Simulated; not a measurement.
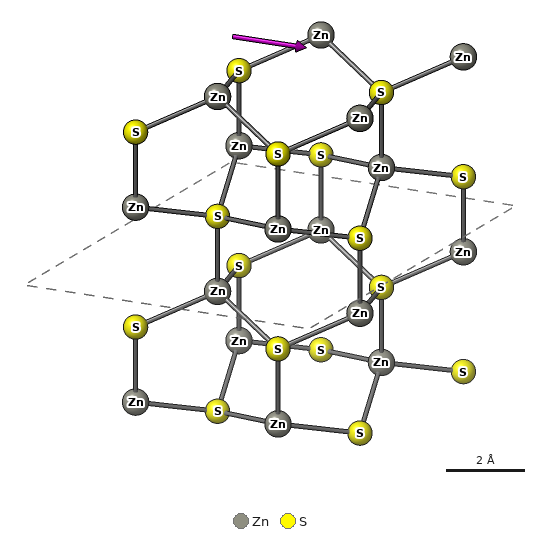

A scan of solid ZnS (P6_3mc): the crystal above a cut along the (0 0 1) plane of the conventional cell (between a plane of Zn below and one of S above, 2.40 Å apart) is slid rigidly by fractions of an in-plane lattice vector 3.81 Å long (a generalised stacking fault). One cut stands in each cell, which starts 12.5 Å high; nothing is relaxed, and the dashed outline marks the cut, the arrow on top the direction of slip. The picture shows the perfect crystal around the cut (dashed). A ball-and-stick model of the layers on both sides of the cut, seen obliquely from above.

Computed with an electronic-structure code, DFT PBE, scalar-relativistic, plane waves, PAW. (plane-wave cutoff 420 eV; k-point mesh 8 × 8 × 3; occupations gaussian; smearing width 0.05 eV; no spin polarisation). Energies (free energies at the smearing named) are counted from the cell as listed in its source, which wasn't relaxed.

Input
```yaml
crystal:
  lattice:
    - [-3.8109987816, 0.0, 0.0]
    - [-1.9054993908, -3.3004217586, 0.0]
    - [0.0, 0.0, 12.468]
  atoms:
    - { symbol: Zn, position: [0.3333333333, 0.3333333333, 0.0] }
    - { symbol: Zn, position: [0.3333333333, 0.3333333333, 0.5] }
    - { symbol: Zn, position: [0.6666666667, 0.6666666667, 0.25] }
    - { symbol: Zn, position: [0.6666666667, 0.6666666667, 0.75] }
    - { symbol: S, position: [0.3333333333, 0.3333333333, 0.1925] }
    - { symbol: S, position: [0.3333333333, 0.3333333333, 0.6925] }
    - { symbol: S, position: [0.6666666667, 0.6666666667, 0.4425] }
    - { symbol: S, position: [0.6666666667, 0.6666666667, 0.9425] }
basis:
  ecutwfc: 420
kpoints:
  mp_grid: { grid: [8, 8, 3] }
hamiltonian:
  xc: pbe
scf:
  occupations: { method: gaussian, width: 0.05 }
output:
  forces: true
  stress: true
  eigenvalues: true
  write_density: true
  write_potential: true
  elf: true
  volumetric_format: npy
```

Run as
```bash
dft run input.yaml --threads 2 --pin off --max-ram 5120MiB --backend cpu --events-out ev --progress --plain --runs-dir out
```

Give the energy at each point (the slip: 0.00, 0.10, 0.20, 0.30, 0.40, 0.50, 0.60, 0.70, 0.80, 0.90, 1.00).

| slip (fraction of the lattice vector) | γ (mJ/m²) |
| --- | --- |
| 0.00 | 0 |
| 0.10 | 59 |
| 0.20 | 239 |
| 0.30 | 512 |
| 0.40 | 781 |
| 0.50 | 897 |
| 0.60 | 781 |
| 0.70 | 512 |
| 0.80 | 239 |
| 0.90 | 59 |
| 1.00 | 0 |

Points that are alike by symmetry were computed once.

The curve starts and ends at zero, since a full lattice vector restores the crystal. Its highest computed point is 897 mJ/m² at slip 0.50, which the unstable stacking-fault energy of this rigid path equals or slightly exceeds. No local minimum shows among the points, so there is no metastable fault on this line. The path is symmetric about half-way. Relaxation across the fault would lower the values.

Time and hardware: 6 of the runs behind this (PBE single point; inputs of 8 atoms) took 10 to 23 s of wall time each (median 22 s), on 2 threads of Arm Neoverse V1 or Intel Xeon Platinum 8488C (Sapphire Rapids). The hosts were shared, so the times are rough. The program was a development build.
